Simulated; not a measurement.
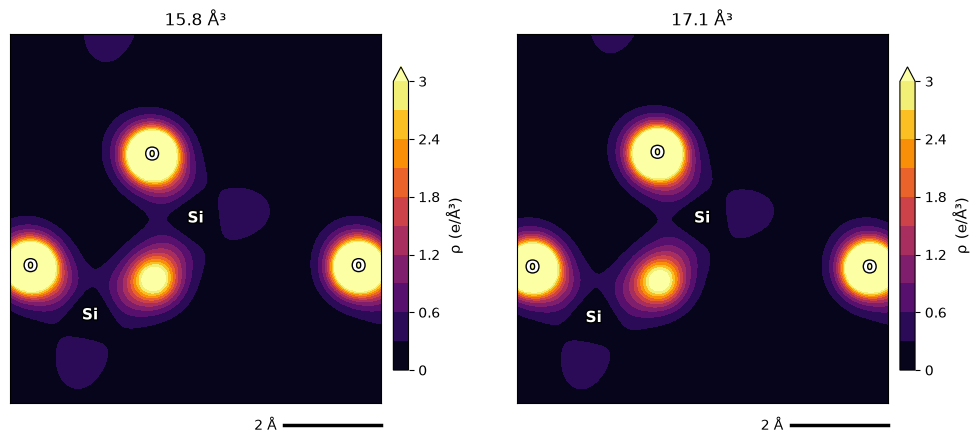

SiO$_{2}$. The valence electron density of cells scaled evenly to different volumes (given per atom above each panel), on the (100) plane of each (indices in the axes of the cell below), at one length scale and on one colour scale.

The calculation used an electronic-structure code, Kohn-Sham DFT of a periodic cell, PBE, built-in PAW.

The density is the valence pseudo-density of a PAW calculation; it isn't the true density close to the nuclei.

The largest cell:

```
CELL_PARAMETERS angstrom
-5.14233 4.00530 2.49466
5.14233 -4.00530 2.49466
5.14233 4.00530 -2.49466
ATOMIC_POSITIONS crystal
Si 0.14340 0.89817 0.04157
Si 0.85660 0.10183 0.95843
Si 0.14340 0.60183 0.74523
Si 0.85660 0.39817 0.25477
O 0.90569 0.90569 0.00000
O 0.90569 0.40569 0.50000
O 0.03390 0.70843 0.82547
O 0.88296 0.20843 0.17453
O 0.12464 0.73590 0.23008
O 0.50582 0.89456 0.76992
O 0.12464 0.39456 0.88874
O 0.50582 0.23590 0.11126
```

| volume (Å³/atom) | Si–O contact in the plane (Å) | ρ at its midpoint (e/Å³) | pressure (GPa) | gap on the mesh (eV) | 
| --- | --- | --- | --- | --- |
| 15.78 | 1.591 | 1.318 | 13.3 | 6.00 | 
| 16.79 | 1.624 | ? | ? | ? | 
| 17.13 | 1.635 | 1.210 | 0.2 | 5.63 | 

What values belong in the row with question marks?

Answer. Over the known rows ln ρ falls by 1.94 per Å of Si–O distance (the line through the two), which gives 1.236 e/Å³ at 1.624 Å; the calculation gives 1.236 e/Å³. For the pressure, a straight line in volume between the neighbouring rows gives 3.5 GPa; the calculation gives 3.0, lower because pressure rises ever faster on compression. For the gap on the mesh, a straight line in volume between the neighbouring rows gives 5.72 eV; the calculation gives 5.73.

Cost: 3 timed runs behind this (PBE single point; inputs of 12 atoms) took 22 to 27 s of wall time each, on 4 threads of Arm Neoverse N1. Launch command: `dft run input.yaml --threads 4 --pin off --max-ram 11264MiB --backend cpu --events-out ev --progress --plain --runs-dir out`. The hosts were shared with other jobs. The program was a development build.
